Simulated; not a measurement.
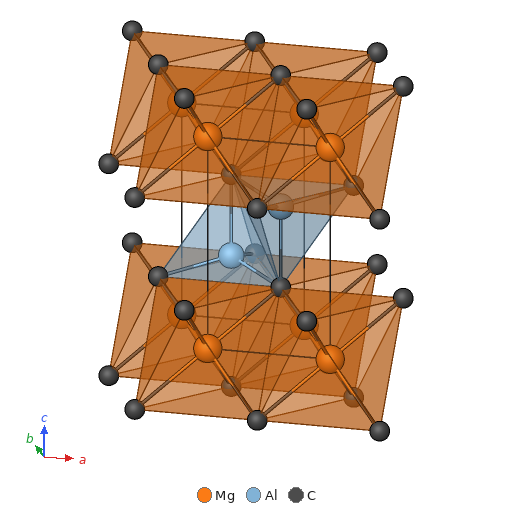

System: MgAl₂C₂, space group P-3m1 (No. 164). The picture shows the conventional cell.

Starting cell:
```cif
data_structure
_symmetry_space_group_name_H-M 'P 1'
_symmetry_Int_Tables_number 1
_cell_length_a 3.3470
_cell_length_b 3.3470
_cell_length_c 5.7051
_cell_angle_alpha 90.000
_cell_angle_beta 90.000
_cell_angle_gamma 120.000
_cell_volume 55.35
loop_
_atom_site_label
_atom_site_type_symbol
_atom_site_fract_x
_atom_site_fract_y
_atom_site_fract_z
_atom_site_occupancy
Mg1 Mg 0.00000 0.00000 0.00000 1
Al1 Al 0.33333 0.66667 0.34950 1
Al2 Al 0.66667 0.33333 0.65050 1
C1 C 0.33333 0.66667 0.73108 1
C2 C 0.66667 0.33333 0.26892 1
```

How it was computed, with an electronic-structure code: infrared-active and silent optical phonons at the zone centre of an insulator with atoms at rest in the given cell, intensity summed over the level, zero macroscopic field, imaginary frequencies are negative, field response on a mesh refined by the program; PAW. Level: LDA, no spin polarisation.

- wave cutoff: 420 eV
- k mesh: 12×12×6
- occupations: fixed
- pressure: 0 GPa

What does the calculation give for the infrared spectrum of the zone-centre phonons?

The strongest infrared line is at 663.1 cm⁻¹, followed by 294.9 (46 % of it), 489.9 (14 % of it) and 224.8 (11 % of it).

```
frequency (cm⁻¹)  degeneracy  infrared ((D/Å)²/amu)
           224.8           2                   10.9
           294.9           1                   45.2
           309.3           2                      0
           389.6           1                      0
           489.9           1                   13.4
           582.8           1                      0
           659.4           2                      0
           663.1           2                   97.3
```

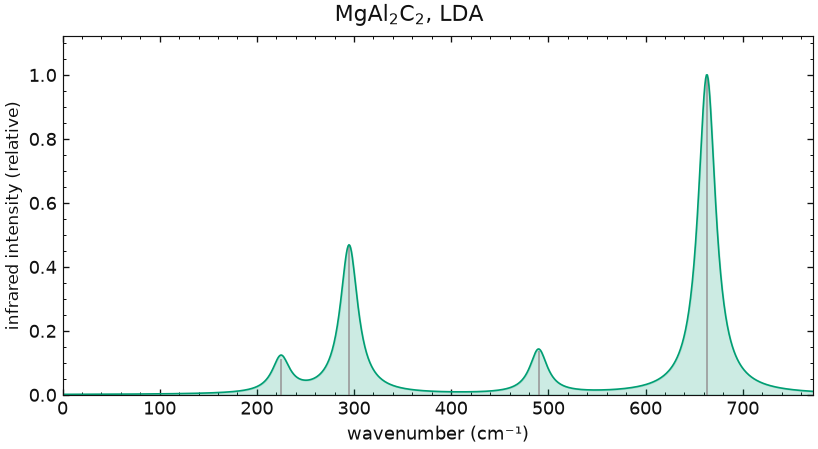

Lines are broadened by Lorentzians of 22 cm⁻¹ full width; the spectrum is scaled to its strongest line. These are zero-field (TO) frequencies; inactive modes don't show.

Run time: a run of the LDA phonon calculation behind this took 4.3 min of wall time on one thread of Arm Neoverse V2, with a peak memory of 1.4 GiB. The command was `dft run input.yaml --threads 1 --pin off --max-ram 3072MiB --backend cpu --events-out ev --progress --plain --runs-dir out`. The host was shared with other jobs. The program was a development build.
